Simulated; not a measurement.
# Sr₂HN: an internal coordinate against the cell, part 2 of 4

How does the energy of Sr₂HN (R-3m, No. 166; 4 atoms in the cell) change over two coordinates at once? A grid of runs gives the map.

DFT PBE, scalar-relativistic, plane waves, PAW.

## Step 3: The relaxation

Contents of input.yaml:

```yaml
crystal:
  lattice:
    - [1.9067488437, 1.1008619582, 6.302261]
    - [-1.9067488437, 1.1008619582, 6.302261]
    - [0.0, -2.2017239163, 6.302261]
  atoms:
    - { symbol: Sr, position: [0.76125588, 0.76125588, 0.76125588] }
    - { symbol: Sr, position: [0.23874412, 0.23874412, 0.23874412] }
    - { symbol: H, position: [0.0, 0.0, 0.0] }
    - { symbol: "N", position: [0.5, 0.5, 0.5] }
basis:
  ecutwfc: 520.0
kpoints:
  mp_grid: { grid: [9, 9, 9] }
hamiltonian:
  xc: pbe
scf:
  occupations: { method: gaussian, width: 0.02 }
output:
  forces: true
  stress: true
  eigenvalues: true
  write_density: true
  write_potential: true
  elf: true
  volumetric_format: npy
relax:
  adjacent_minimum: "off"
  f_tol: 0.005
  max_steps: 80
  cell: { stress_tol: 0.05 }
```

Launch:

```
$ dft run input.yaml --threads 1 --pin off --max-ram 2048MiB --backend cpu --events-out ev --progress --plain --runs-dir out
```

Output:

```text
Warning: RAYON_NUM_THREADS=1 ignored (pool sized by the plan → 1); use --threads N
basis.fft_grid_basis auto: the FFT boxes are laid along the combinations [[1, -1, 0], [0, 1, 0], [0, -1, 1]] of the cell's own vectors, 3.813, 6.676 and 3.813 Å long. The dense box has 30×50×30 points. Along the cell's own vectors, as sized, it would have 50×50×50, 2.78 times as many. Of the 12 symmetry operations that the crystal satisfies within crystal.symmetry.tolerance (time reversal apart; of a slab, those that keep its plane) the dense box along the cell's own vectors carries 12, and the one as laid loses 8 of those. basis.fft_grid_basis: typed keeps the cell's own vectors: state it where this run's energies or levels are differenced outside the engine with another run's, or held beside a run that keeps those vectors. Those combinations have planes normal to reciprocal vector 3, as the cell's own vectors have. Each planar average written beside output.write_density, output.write_potential has a row for each plane of the box: 30. The volumetric files lie along those combinations, not along the cell's own vectors: a cube or XSF file states them, and fields.json those of NumPy files.
Engine: dft, x86_64-unknown-linux-gnu
Pseudopotentials: kind: paw
Pseudopotential: Sr, paw, valence charge 10, recommended cutoff 420 eV (normal), Sr.paw
Pseudopotential: H, paw, valence charge 1, recommended cutoff 420 eV (normal), H.paw
Pseudopotential: N, paw, valence charge 5, recommended cutoff 420 eV (normal), N.paw
Functional definition: PBE
  parameter kappa = 0.804
  parameter beta = 0.06672455060314922
  exchange = pbe_x(kappa = kappa, mu = beta*pi^2/3)
  correlation = pbe_c(beta = beta)
Crystal: 4 atoms, lattice volume = 79.373 Å³
Basis set: ecut = 520 eV, 2123 PW (Γ), FFT grids on a1−a2, a2, −a2+a3, exchange–correlation on 60×100×60 points (8 copies of the dense FFT grid, shifted against one another)
Bands: 17, of which v1, the nominal top of the filled ones, is band 13 counted from 1 (12 counted from 0)
Symmetry: 12 space group operations
Space group: R-3m (ITA 166), of the structure as read, at distance tolerance 4.3e-5 Å
k-points: 85 of 729
Non-local potential: Sr, projectors of the file, l = 0: 3, l = 1: 2, l = 2: 2
Non-local potential: H, projectors of the file, l = 0: 2, l = 1: 1
Non-local potential: N, projectors of the file, l = 0: 2, l = 1: 2, l = 2: 1
PAW form: soft (Blöchl's): semilocal exchange-correlation on the pseudo side does not see the compensation charge
PAW one-centre angular grid: Sr, 110 points (default); XC on 64 Gauss nodes
PAW one-centre angular grid: H, 110 points (default); XC on 64 Gauss nodes
PAW one-centre angular grid: N, 110 points (default); XC on 64 Gauss nodes
Initial density: superposition of atomic densities (neutral atoms: chi_scale 0, normalization atom), corrected by the library's trained network
Initial wavefunctions: pseudopotential atomic-orbital guess
Functional: x = pbe(κ = 0.804, μ = 0.2195149727645171), c = pbe(β = 0.06672455060314922)
SCF iter   1: F=—  HF=-7490.761400 eV  |F-HF|=—  |Δ(HF+E_count)|=         —  Δρ=1.01e-3  dr2=1.64e-3  ethr=1.77e-3  ⟨swp⟩=10.2  Hψ=10253  notcnv=0
preconditioner: auto → none  [insulator: Δε(μ)=1.932 eV  Ē_g=13.731 eV  σ=0.020 eV  W_gap=1.00  n_scr=16 (ndim 8)  ℏωp=19.5 eV  f_vac=0.000  D(μ)=0.00/eV (n_scr^D=0)  ε∞_Penn≈3.0]
SCF iter   2: F=—  HF=-7490.763419 eV  |F-HF|=—  |Δ(HF+E_count)|=   2.02e-3  Δρ=7.39e-4  dr2=4.73e-4  ethr=6.29e-6  ⟨swp⟩=3.6  Hψ=4400  notcnv=0
SCF iter   3: F=—  HF=-7490.763512 eV  |F-HF|=—  |Δ(HF+E_count)|=   9.34e-5  Δρ=3.40e-4  dr2=6.26e-5  ethr=1.82e-6  ⟨swp⟩=2.4  Hψ=2436  notcnv=0
SCF iter   4: F=—  HF=-7490.763675 eV  |F-HF|=—  |Δ(HF+E_count)|=   1.63e-4  Δρ=9.81e-5  dr2=9.76e-6  ethr=2.41e-7  ⟨swp⟩=2.0  Hψ=2380  notcnv=0
SCF iter   5: F=—  HF=-7490.763672 eV  |F-HF|=—  |Δ(HF+E_count)|=   2.81e-6  Δρ=3.81e-5  dr2=1.39e-6  ethr=3.75e-8  ⟨swp⟩=2.5  Hψ=2413  notcnv=0
SCF iter   6: F=-7490.763672 eV  HF=-7490.763672 eV  |F-HF|=4.41e-8  |Δ(HF+E_count)|=   3.04e-7  Δρ=8.29e-6  dr2=6.33e-8  ethr=3.85e-10  ⟨swp⟩=9.2  Hψ=12439  notcnv=0
SCF 1 converged in 6 iterations: F = -7490.763672 eV  dr2 = 6.33e-8
relax step   1: F+E_penalty+E_count = -7490.76367205 eV  Δ(F+E_penalty+E_count) = +0.000e0 eV  max|allowed force component| = 1.819e-2 eV/Å  Δτ_max = 0.0000 Å  P = +0.399 GPa  Ω = 79.373 Å³  (6 SCF iters, dr2 threshold 1.00e-7 eV, accepted)
Crystal: 4 atoms, lattice volume = 80.456 Å³
Basis set: ecut = 520 eV, 2159 PW (Γ), FFT grids on a1−a2, a2, −a2+a3, exchange–correlation on 60×100×60 points (8 copies of the dense FFT grid, shifted against one another)
Initial density: handed on by an earlier stage of this run
Initial wavefunctions: those handed on with the density
iter 1 solved again at ethr=1.23e-5 eV; its pass at ethr=3.10e-3 eV (dr2=3.20e-3 eV) is discarded
SCF iter   1: F=—  HF=-7490.763770 eV  |F-HF|=—  |Δ(HF+E_count)|=         —  Δρ=1.42e-3  dr2=2.70e-3  ethr=1.23e-5  ⟨swp⟩=2.8  Hψ=11136  notcnv=0
preconditioner: auto → none  [insulator: Δε(μ)=1.828 eV  Ē_g=13.701 eV  σ=0.020 eV  W_gap=1.00  n_scr=16 (ndim 8)  ℏωp=19.4 eV  f_vac=0.000  D(μ)=0.00/eV (n_scr^D=0)  ε∞_Penn≈3.0]
SCF iter   2: F=—  HF=-7490.763401 eV  |F-HF|=—  |Δ(HF+E_count)|=   3.70e-4  Δρ=3.20e-4  dr2=7.04e-5  ethr=1.04e-5  ⟨swp⟩=2.1  Hψ=2101  notcnv=0
SCF iter   3: F=—  HF=-7490.763423 eV  |F-HF|=—  |Δ(HF+E_count)|=   2.19e-5  Δρ=1.33e-4  dr2=1.67e-5  ethr=2.71e-7  ⟨swp⟩=2.3  Hψ=2461  notcnv=0
SCF iter   4: F=—  HF=-7490.763431 eV  |F-HF|=—  |Δ(HF+E_count)|=   8.27e-6  Δρ=6.22e-5  dr2=3.70e-6  ethr=6.41e-8  ⟨swp⟩=2.3  Hψ=1812  notcnv=0
iter 5 did not close the SCF: its close was put off for the readings that it lacked (scf_convergence_deferred on its scf_iter line)
SCF iter   5: F=-7490.763432 eV  HF=-7490.763432 eV  |F-HF|=1.18e-7  |Δ(HF+E_count)|=   1.46e-6  Δρ=1.47e-5  dr2=1.96e-7  ethr=1.42e-8  ⟨swp⟩=2.0  Hψ=1785  notcnv=0
SCF iter   6: F=-7490.763432 eV  HF=-7490.763432 eV  |F-HF|=4.99e-9  |Δ(HF+E_count)|=   1.69e-7  Δρ=2.74e-6  dr2=4.09e-9  ethr=7.55e-10  ⟨swp⟩=8.1  Hψ=11009  notcnv=0
SCF 2 converged in 6 iterations: F = -7490.763432 eV  dr2 = 4.09e-9
relax step   2: F+E_penalty+E_count = -7490.76343247 eV  Δ(F+E_penalty+E_count) = +2.396e-4 eV  max|allowed force component| = 1.183e-1 eV/Å  Δτ_max = 0.0021 Å  P = -0.386 GPa  Ω = 80.456 Å³  energy of the carried Pulay correction = -2.446e-5 eV  (6 SCF iters, dr2 threshold 4.00e-7 eV, rejected (line search))
Crystal: 4 atoms, lattice volume = 80.035 Å³
Basis set: ecut = 520 eV, 2135 PW (Γ), FFT grids on a1−a2, a2, −a2+a3, exchange–correlation on 60×100×60 points (8 copies of the dense FFT grid, shifted against one another)
iter 1 solved again at ethr=1.04e-5 eV; its pass at ethr=3.10e-3 eV (dr2=2.71e-3 eV) is discarded
SCF iter   1: F=—  HF=-7490.764982 eV  |F-HF|=—  |Δ(HF+E_count)|=         —  Δρ=1.34e-3  dr2=2.61e-3  ethr=1.04e-5  ⟨swp⟩=2.9  Hψ=10977  notcnv=0
preconditioner: auto → none  [insulator: Δε(μ)=1.961 eV  Ē_g=13.731 eV  σ=0.020 eV  W_gap=1.00  n_scr=16 (ndim 8)  ℏωp=19.5 eV  f_vac=0.000  D(μ)=0.00/eV (n_scr^D=0)  ε∞_Penn≈3.0]
SCF iter   2: F=—  HF=-7490.764539 eV  |F-HF|=—  |Δ(HF+E_count)|=   4.43e-4  Δρ=3.25e-4  dr2=6.61e-5  ethr=1.00e-5  ⟨swp⟩=2.4  Hψ=2264  notcnv=0
SCF iter   3: F=—  HF=-7490.764523 eV  |F-HF|=—  |Δ(HF+E_count)|=   1.52e-5  Δρ=1.16e-4  dr2=9.87e-6  ethr=2.54e-7  ⟨swp⟩=2.1  Hψ=2601  notcnv=0
SCF iter   4: F=—  HF=-7490.764525 eV  |F-HF|=—  |Δ(HF+E_count)|=   1.41e-6  Δρ=4.63e-5  dr2=1.71e-6  ethr=3.80e-8  ⟨swp⟩=2.5  Hψ=2390  notcnv=0
SCF iter   5: F=—  HF=-7490.764525 eV  |F-HF|=—  |Δ(HF+E_count)|=   3.25e-7  Δρ=1.19e-5  dr2=1.26e-7  ethr=6.57e-9  ⟨swp⟩=2.2  Hψ=1972  notcnv=0
SCF iter   6: F=—  HF=-7490.764525 eV  |F-HF|=—  |Δ(HF+E_count)|=   3.26e-8  Δρ=2.02e-6  dr2=3.32e-9  ethr=4.86e-10  ⟨swp⟩=2.0  Hψ=2375  notcnv=0
SCF iter   7: F=—  HF=-7490.764525 eV  |F-HF|=—  |Δ(HF+E_count)|=  2.06e-10  Δρ=5.43e-7  dr2=3.65e-10  ethr=1.28e-11  ⟨swp⟩=2.3  Hψ=2540  notcnv=0
SCF iter   8: F=-7490.764525 eV  HF=-7490.764525 eV  |F-HF|=1.82e-12  |Δ(HF+E_count)|=  6.28e-11  Δρ=5.63e-8  dr2=1.29e-12  ethr=1.00e-12  ⟨swp⟩=5.5  Hψ=8519  notcnv=0
SCF 3 converged in 8 iterations: F = -7490.764525 eV  dr2 = 1.29e-12
relax step   3: F+E_penalty+E_count = -7490.76452462 eV  Δ(F+E_penalty+E_count) = -8.526e-4 eV  max|allowed force component| = 3.140e-2 eV/Å  Δτ_max = 0.0059 Å  P = +0.087 GPa  Ω = 80.035 Å³  energy of the carried Pulay correction = -1.499e-5 eV  (8 SCF iters, accepted)
Crystal: 4 atoms, lattice volume = 80.171 Å³
iter 1 solved again at ethr=1.21e-6 eV; its pass at ethr=3.10e-3 eV (dr2=3.15e-4 eV) is discarded
SCF iter   1: F=—  HF=-7490.764722 eV  |F-HF|=—  |Δ(HF+E_count)|=         —  Δρ=3.71e-4  dr2=2.07e-4  ethr=1.21e-6  ⟨swp⟩=3.3  Hψ=11499  notcnv=0
preconditioner: auto → none  [insulator: Δε(μ)=1.891 eV  Ē_g=13.712 eV  σ=0.020 eV  W_gap=1.00  n_scr=16 (ndim 8)  ℏωp=19.5 eV  f_vac=0.000  D(μ)=0.00/eV (n_scr^D=0)  ε∞_Penn≈3.0]
SCF iter   2: F=—  HF=-7490.764689 eV  |F-HF|=—  |Δ(HF+E_count)|=   3.31e-5  Δρ=9.77e-5  dr2=5.73e-6  ethr=7.96e-7  ⟨swp⟩=2.6  Hψ=2151  notcnv=0
SCF iter   3: F=—  HF=-7490.764700 eV  |F-HF|=—  |Δ(HF+E_count)|=   1.09e-5  Δρ=4.36e-5  dr2=9.40e-7  ethr=2.20e-8  ⟨swp⟩=2.6  Hψ=2382  notcnv=0
iter 4 did not close the SCF: its close was put off for the readings that it lacked (scf_convergence_deferred on its scf_iter line)
SCF iter   4: F=-7490.764701 eV  HF=-7490.764701 eV  |F-HF|=2.10e-8  |Δ(HF+E_count)|=   8.87e-7  Δρ=7.36e-6  dr2=3.05e-8  ethr=3.62e-9  ⟨swp⟩=2.7  Hψ=2364  notcnv=0
iter 5 did not close the SCF: its close was put off for the readings that it lacked (scf_convergence_deferred on its scf_iter line)
SCF iter   5: F=-7490.764701 eV  HF=-7490.764701 eV  |F-HF|=1.17e-10  |Δ(HF+E_count)|=   2.79e-8  Δρ=1.43e-6  dr2=1.23e-9  ethr=1.17e-10  ⟨swp⟩=2.0  Hψ=2380  notcnv=0
SCF iter   6: F=-7490.764701 eV  HF=-7490.764701 eV  |F-HF|=3.00e-11  |Δ(HF+E_count)|=  3.93e-10  Δρ=3.43e-7  dr2=5.66e-11  ethr=4.74e-12  ⟨swp⟩=6.3  Hψ=9249  notcnv=0
SCF 4 converged in 6 iterations: F = -7490.764701 eV  dr2 = 5.66e-11
relax step   4: F+E_penalty+E_count = -7490.76470077 eV  Δ(F+E_penalty+E_count) = -1.762e-4 eV  max|allowed force component| = 1.798e-2 eV/Å  Δτ_max = 0.0016 Å  P = -0.042 GPa  Ω = 80.171 Å³  energy of the carried Pulay correction = -1.806e-5 eV  (6 SCF iters, dr2 threshold 1.76e-7 eV, accepted)
Crystal: 4 atoms, lattice volume = 80.156 Å³
iter 1 solved again at ethr=1.55e-7 eV; its pass at ethr=3.10e-3 eV (dr2=4.03e-5 eV) is discarded
SCF iter   1: F=—  HF=-7490.764727 eV  |F-HF|=—  |Δ(HF+E_count)|=         —  Δρ=1.73e-4  dr2=4.18e-5  ethr=1.55e-7  ⟨swp⟩=2.8  Hψ=9827  notcnv=0
preconditioner: auto → none  [insulator: Δε(μ)=1.916 eV  Ē_g=13.719 eV  σ=0.020 eV  W_gap=1.00  n_scr=16 (ndim 8)  ℏωp=19.5 eV  f_vac=0.000  D(μ)=0.00/eV (n_scr^D=0)  ε∞_Penn≈3.0]
SCF iter   2: F=—  HF=-7490.764726 eV  |F-HF|=—  |Δ(HF+E_count)|=   4.51e-7  Δρ=4.07e-5  dr2=7.14e-7  ethr=1.55e-7  ⟨swp⟩=2.0  Hψ=1808  notcnv=0
SCF iter   3: F=—  HF=-7490.764728 eV  |F-HF|=—  |Δ(HF+E_count)|=   1.51e-6  Δρ=1.84e-5  dr2=1.25e-7  ethr=2.75e-9  ⟨swp⟩=2.0  Hψ=2380  notcnv=0
SCF iter   4: F=—  HF=-7490.764728 eV  |F-HF|=—  |Δ(HF+E_count)|=   5.04e-8  Δρ=6.87e-6  dr2=4.82e-8  ethr=4.81e-10  ⟨swp⟩=2.0  Hψ=2380  notcnv=0
iter 5 did not close the SCF: its close was put off for the readings that it lacked (scf_convergence_deferred on its scf_iter line)
SCF iter   5: F=-7490.764728 eV  HF=-7490.764728 eV  |F-HF|=8.29e-10  |Δ(HF+E_count)|=   1.02e-8  Δρ=1.85e-6  dr2=2.91e-9  ethr=1.85e-10  ⟨swp⟩=2.2  Hψ=2300  notcnv=0
SCF iter   6: F=-7490.764728 eV  HF=-7490.764728 eV  |F-HF|=2.09e-11  |Δ(HF+E_count)|=  3.38e-10  Δρ=3.24e-7  dr2=1.09e-10  ethr=1.12e-11  ⟨swp⟩=6.4  Hψ=9391  notcnv=0
the search or the solves at the SCF's close seem to have found levels that the self-consistency loop had missed (the run counts 1). By its estimate they hold under 1e-12 electrons; where the run keeps them, the occupations were computed again with them
SCF 5 converged in 6 iterations: F = -7490.764728 eV  dr2 = 1.09e-10
relax step   5: F+E_penalty+E_count = -7490.76472767 eV  Δ(F+E_penalty+E_count) = -2.690e-5 eV  max|allowed force component| = 6.405e-4 eV/Å  Δτ_max = 0.0013 Å  P = +0.001 GPa  Ω = 80.156 Å³  energy of the carried Pulay correction = -1.772e-5 eV  (6 SCF iters, dr2 threshold 2.02e-8 eV, accepted)
Initial wavefunctions: pseudopotential atomic-orbital guess (no wavefunctions were taken with the density)
iter 1 solved again at ethr=7.43e-7 eV; its pass at ethr=3.10e-3 eV (dr2=1.93e-4 eV) is discarded
SCF iter   1: F=—  HF=-7490.764733 eV  |F-HF|=—  |Δ(HF+E_count)|=         —  Δρ=1.56e-5  dr2=8.16e-9  ethr=7.43e-7  ⟨swp⟩=3.1  Hψ=14560  notcnv=0
eigensolver tolerance schedule: the retry pair's looser diagonalisation over-reported the residual by 23668.54 of it (diagonalisation noise at an unbounded share of the residual, at the tolerance the schedule requests for it); recorded, not acted on — ethr = c·dr2/N_el stays at c = 1.0e-1
preconditioner: auto → none  [insulator: Δε(μ)=1.911 eV  Ē_g=13.717 eV  σ=0.020 eV  W_gap=1.00  n_scr=16 (ndim 8)  ℏωp=19.5 eV  f_vac=0.000  D(μ)=0.00/eV (n_scr^D=0)  ε∞_Penn≈3.0]
SCF iter   2: F=—  HF=-7490.764745 eV  |F-HF|=—  |Δ(HF+E_count)|=   1.19e-5  Δρ=7.90e-6  dr2=4.44e-9  ethr=3.14e-11  ⟨swp⟩=4.0  Hψ=4233  notcnv=0
SCF iter   3: F=—  HF=-7490.764745 eV  |F-HF|=—  |Δ(HF+E_count)|=   6.09e-7  Δρ=5.29e-6  dr2=7.43e-10  ethr=1.71e-11  ⟨swp⟩=2.1  Hψ=2153  notcnv=0
SCF iter   4: F=—  HF=-7490.764746 eV  |F-HF|=—  |Δ(HF+E_count)|=   5.32e-7  Δρ=5.02e-7  dr2=1.53e-10  ethr=2.86e-12  ⟨swp⟩=2.0  Hψ=2380  notcnv=0
SCF iter   5: F=—  HF=-7490.764746 eV  |F-HF|=—  |Δ(HF+E_count)|=   1.32e-9  Δρ=2.28e-7  dr2=4.51e-11  ethr=1.00e-12  ⟨swp⟩=2.0  Hψ=1532  notcnv=0
SCF iter   6: F=-7490.764746 eV  HF=-7490.764746 eV  |F-HF|=2.73e-12  |Δ(HF+E_count)|=  4.00e-11  Δρ=8.62e-8  dr2=5.67e-12  ethr=1.00e-12  ⟨swp⟩=6.2  Hψ=6916  notcnv=0
SCF 6 converged in 6 iterations: F = -7490.764746 eV  dr2 = 5.67e-12
relax step   6: F+E_penalty+E_count = -7490.76474573 eV  Δ(F+E_penalty+E_count) = -1.806e-5 eV  max|allowed force component| = 6.289e-4 eV/Å  Δτ_max = 0.0000 Å  P = +0.001 GPa  Ω = 80.156 Å³  stress off target by 1.72e-3 GPa  SCF on the basis re-selected at this cell (its energy is not comparable with the rows above)  (6 SCF iters)
basis re-selected at this cell: Δ(F+E_penalty+E_count) = -1.806e-5 eV, ΔP = +0.000 GPa vs the last step (what re-selecting the basis moved, of the pressure what is left beyond the Pulay correction that the steps carried, after the strain that the cell walked since its last selection, with what the two solves' SCF thresholds leave and, on support functions, any second-order correction that the steps lacked; it is no measure of the basis error at this ecutwfc). This SCF's stress stands 1.72e-3 GPa from its target on what of the cell is left free (relax.cell.stress_tol is 5.00e-2 GPa) and its largest allowed force component is 6.29e-4 eV/Å (relax.f_tol is 5.00e-3 eV/Å): within both
SCF converged after 6 iterations
Free energy (F): -7490.764746 eV
Harris-Foulkes:  -7490.764746 eV  (|F-HF|=2.73e-12)
Internal energy: -7490.764746 eV  (E = F + TS)
E sigma→0 (E₀):  -7490.764746 eV
Fermi energy:    7.780086 eV
--- Per-component energies (eV) ---
  E_band       = -176.470853
  E_kinetic    = 633.759631
  E_local      = -1643.692824  (includes V_loc(G=0)·N_el)
  E_nonlocal   = 450.945851
  E_hartree    = 448.095338
  E_xc         = -417.054282
  E_vxc        = -413.832821  (∫ρ·V_xc dr)
  E_paw        = -5516.200734  (= ΣΔE_a)
  E_vpaw       = -99.841071  (= ΣTr[D̂ρ^β])
  E_aug_tail   = -0.000281  (compensation charges beyond the density's cutoff)
  E_ewald      = -1446.617445
  E_smearing   = -0.000000  (= −TS)
  E_closure    = -0.000000  (closes the sum)
  Σ components = -7490.764746   (vs F -7490.764746, Δ=0.00e0)
--- Forces (eV/Å), atoms counted from 1 ---
  atom   1  Sr     0.00000000    -0.00000000    -0.00062894
  atom   2  Sr     0.00000000     0.00000000     0.00062894
  atom   3  H     -0.00000000     0.00000000     0.00000000
  atom   4  N      0.00000000     0.00000000    -0.00000000
  max |Σ_I F_I| component: 1.16e-18 eV/Å
--- Stress (GPa, compression-positive) ---
        0.000919       0.000000      -0.000000
        0.000000       0.000919       0.000000
       -0.000000       0.000000       0.001716
  P = ⅓ Tr σ = 0.0012 GPa (0.012 kbar)
--- Band table (eV; the first three rows and the last of 85) ---
  k-point 0: bands = ["-26.9636", "-26.8667", "-9.6279", "-8.8006", "-8.8006", "-8.7490", "-8.7082", "-8.7082", "-3.6482", "3.3145", "5.3330", "6.6369", "6.6369", "11.1843", "11.3787", "11.5384", "11.5384"]
  k-point 1: bands = ["-26.9554", "-26.8640", "-9.5991", "-8.8843", "-8.8213", "-8.7819", "-8.7411", "-8.7156", "-3.6012", "3.3465", "5.5170", "6.6434", "6.6716", "10.6552", "11.1811", "11.6347", "11.6502"]
  k-point 2: bands = ["-26.9339", "-26.8581", "-9.5339", "-9.0663", "-8.9293", "-8.8705", "-8.7643", "-8.7372", "-3.5119", "3.5272", "5.8977", "6.5690", "6.7442", "10.0398", "10.2150", "11.4880", "11.8846"]
  k-point 84: bands = ["-26.9464", "-26.8733", "-9.4871", "-8.9669", "-8.8187", "-8.8167", "-8.7609", "-8.7205", "-3.5567", "3.2257", "6.2102", "6.4797", "6.6929", "9.3823", "10.5011", "11.6864", "11.9432"]
--- Relaxed structure (5 steps of the walk, 4 accepted, 1 SCFs on fresh bases) ---
  F+E_penalty+E_count = -7490.76474573 eV   max|allowed force component| = 6.289e-4 eV/Å   (the final SCF, on the basis selected at the relaxed cell)
  cell:  # Å, volume = 80.1565 Å³
    - [1.9093961547309786, 1.1023903839403515, 6.346817460824261]
    - [-1.9093961547309786, 1.1023903839403515, 6.346817460824261]
    - [-3.4679230324819674e-36, -2.2047807678303504, 6.346817460833008]
  atoms:
    - { symbol: Sr, position: [0.7615542329199171, 0.7615542329199171, 0.7615542329199171] }
    - { symbol: Sr, position: [0.2384457670800829, 0.2384457670800829, 0.2384457670800829] }
    - { symbol: H, position: [-1.1468922793355046e-20, -1.1468922793355026e-20, -1.1468922793257195e-20] }
    - { symbol: N, position: [0.49999999999999994, 0.49999999999999994, 0.5] }
```

It took 59 s on 1 thread of Intel Xeon Platinum 8259CL at 2.50GHz (Skylake/Cascade Lake), shared host; peak memory 0.49 GiB.

Relaxation path:

| step | E - E(step 1) (eV/cell) | largest force component (eV/Å) | pressure (GPa) | volume (Å³) |
| --- | --- | --- | --- | --- |
| 1 | 0.0000 | 0.0182 | 0.40 | 79.37 |
| 2 | 0.0002 | 0.1183 | -0.39 | 80.46 |
| 3 | -0.0009 | 0.0314 | 0.09 | 80.04 |
| 4 | -0.0010 | 0.0180 | -0.04 | 80.17 |
| 5 | -0.0011 | 0.0006 | 0.00 | 80.16 |
| 6 | -0.0011 | 0.0006 | 0.00 | 80.16 |

Step 1 is the start. Step 6 repeats the geometry before it on a plane-wave basis chosen anew for that cell, so its energy need not be comparable with the rows above. Step 2 was tried and not accepted.

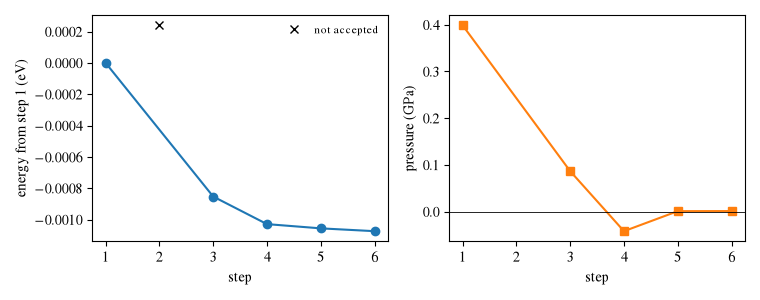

Energy and pressure along the relaxation.

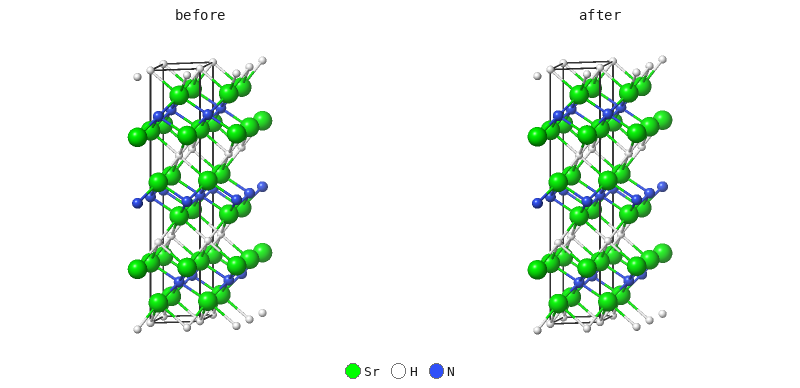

The structure before (left) and after (right) the relaxation, drawn at the same scale.

Lengths and angles in the start's conventional setting:

|  | before | after | change |
| --- | --- | --- | --- |
| a (Å) | 3.813 | 3.819 | +0.1 % |
| b (Å) | 3.813 | 3.819 | +0.1 % |
| c (Å) | 18.907 | 19.040 | +0.7 % |
| volume (Å³/atom) | 19.84 | 20.04 | +1.0 % |
| shortest distance (Å) | 2.589 | 2.594 | +0.2 % |
| space group (0.01 Å) | R-3m | R-3m | same |

The run keeps the 12 symmetry operations of the start, so it could not have lowered the symmetry.

The maps below are laid out on this run's own conventional cell (a, b, c = 3.819, 3.819, 19.040 Å).

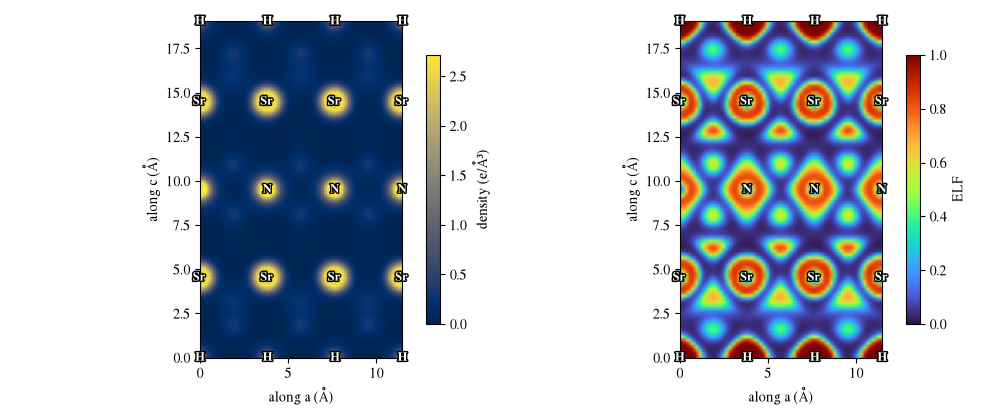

Density (left) and ELF (right) in a lattice plane of the grid's cell (edges 3.82 and 19.04 Å, at 0.000 of the third edge), which holds Sr and H and N. Only atoms in the plane are labelled; the density scale stops at 2.71 e/Å³. Both are smooth fields of the valence electrons: close to the nuclei they are not physical.

The highest ELF values outside the cores: 1.00 at H; 0.84 in the shell around N, 0.7 Å from N.

(Continued in part 3 of 4.)
